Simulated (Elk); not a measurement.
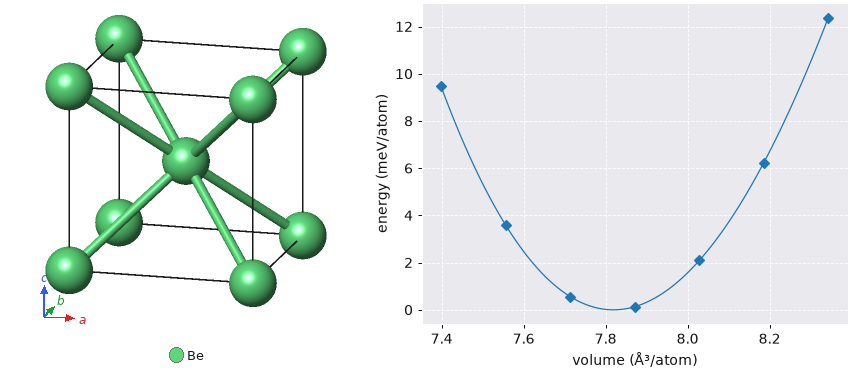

Method: all-electron LAPW DFT, no spin polarisation; energies at scaled volumes of the given cell, shape and fractions fixed, counted from the fit's minimum, third-order Birch-Murnaghan fit (Elk 11.2.3 (patched build)). Level: PBE.

- k mesh: 15×15×15
- occupations: Fermi–Dirac
- smearing width: 0.05 eV
- potentials: APW+lo converged
- program settings: rgkmax 10

Structure:
```yaml
crystal:
  lattice:
    - [-1.25312, 1.25312, 1.25312]
    - [1.25312, -1.25312, 1.25312]
    - [1.25312, 1.25312, -1.25312]
  atoms:
    - { symbol: Be, position: [0.00000, 0.00000, 0.00000] }
```

Caption: Energy against volume for Be, space group Im-3m (No. 229). The conventional cell is drawn beside the plot.

A third-order Birch–Murnaghan fit gives V0 = 7.82 Å³/atom, B0 = 124 GPa and B′ = 3.3. The energy is 9.46 meV/atom at volume 7.3989 Å³/atom and 12.38 meV/atom at 8.3434 Å³/atom; the lowest computed point is at volume 7.8712 Å³/atom (0.13 meV/atom), and no other minimum shows.

Timing: the PBE single point behind this took 61 s of wall time on 4 threads of Arm Neoverse V1. The command was `OMP_NUM_THREADS=4 elk`. The host was shared, so the time is rough.
